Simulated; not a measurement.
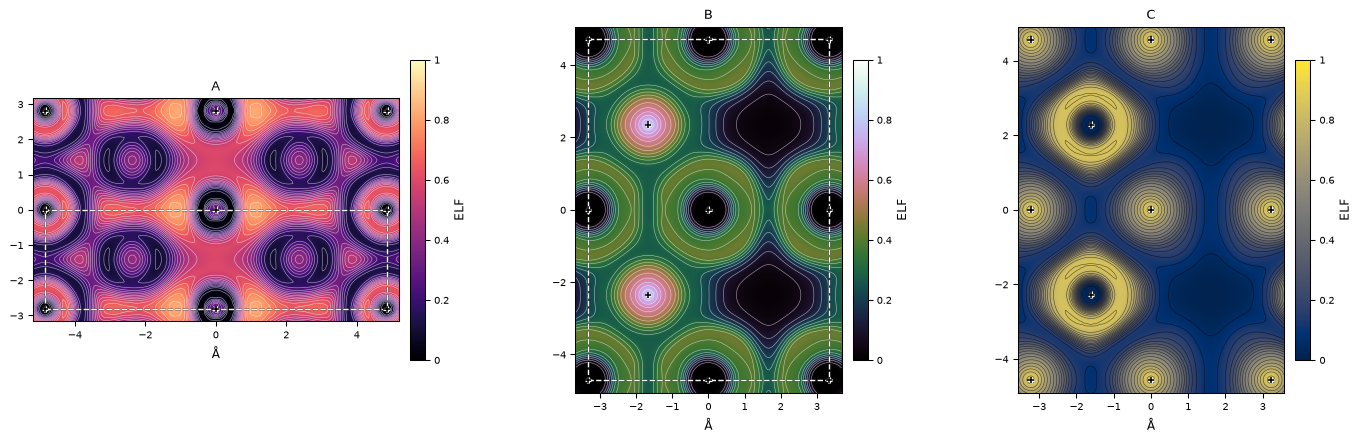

The electron localisation function of 3 systems, each on a plane through atoms (crosses mark nuclei in the plane).

Theory: DFT PBE, scalar-relativistic, plane waves, PAW.

System 1: Sb2Au, the (101) plane of the conventional cell. Space group Fm-3m; changed on purpose from its base cell (strained, and its atoms moved where the space group lets them); computed pressure about 9 GPa in this cell; computed without spin polarisation.

System 2: Ti3Al, the (11̄0) plane of the conventional cell. Space group P-6m2; a structure from a database of computed crystals, not necessarily the ambient phase; changed on purpose from its base cell (strained, and its atoms moved where the space group lets them); computed pressure about 3 GPa in this cell; computed without spin polarisation.

```
Ti Al
1.0
     2.81302    0.00000    0.00000
    -1.40651    2.43614    0.00000
     0.00000    0.00000    9.69580
Ti Al
3 1
Direct
  0.66667 0.33333 0.00000
  0.33333 0.66667 0.74600
  0.33333 0.66667 0.25400
  0.66667 0.33333 0.50000
```

System 3: Ag2S, the (110) plane of the conventional cell. Space group Fm-3m; a structure from a database of computed crystals, not necessarily the ambient phase; changed on purpose from its base cell (strained and moved within a subgroup); computed pressure about −5 GPa in this cell.

```cif
data_structure
_symmetry_space_group_name_H-M 'P 1'
_symmetry_Int_Tables_number 1
_cell_length_a 6.4521
_cell_length_b 6.4521
_cell_length_c 6.4521
_cell_angle_alpha 90.000
_cell_angle_beta 90.000
_cell_angle_gamma 90.000
_cell_volume 268.60
loop_
_atom_site_label
_atom_site_type_symbol
_atom_site_fract_x
_atom_site_fract_y
_atom_site_fract_z
_atom_site_occupancy
Ag1 Ag 0.75000 0.25000 0.25000 1
Ag2 Ag 0.25000 0.75000 0.25000 1
Ag3 Ag 0.25000 0.25000 0.75000 1
Ag4 Ag 0.75000 0.75000 0.75000 1
Ag5 Ag 0.25000 0.25000 0.25000 1
Ag6 Ag 0.75000 0.75000 0.25000 1
Ag7 Ag 0.75000 0.25000 0.75000 1
Ag8 Ag 0.25000 0.75000 0.75000 1
S1 S 0.00000 0.00000 0.00000 1
S2 S 0.50000 0.50000 0.00000 1
S3 S 0.50000 0.00000 0.50000 1
S4 S 0.00000 0.50000 0.50000 1
```

Question: Match each panel to its system.

Answer: Panel A is system 2, Ti3Al: the plane holds Ti and Al. Ti–Ti (2.81 Å): the ELF is about 0.20 at the midpoint; no shared electron pair shows on this line. Panel B is system 1, Sb2Au: the plane holds Sb and Au. Sb–Au (2.89 Å): the ELF is about 0.35 at the midpoint (no shared electron pair shows on this line). Panel C is system 3, Ag2S: the plane holds Ag and S. Ag–S (2.79 Å): the ELF peaks at about 0.85 in the valence shell of S, 0.8 Å from its nucleus, and drops to about 0.15 between the two atoms.

Run times: 3 timed runs behind this (PBE single point; inputs of 3 to 4 atoms) took 15 to 40 s of wall time each, on one thread (processor not recorded). Launch command: `dft run input.yaml --threads 1 --pin off --max-ram 1331MiB --backend cpu --events-out ev --progress --plain --runs-dir out`. The program was a development build.
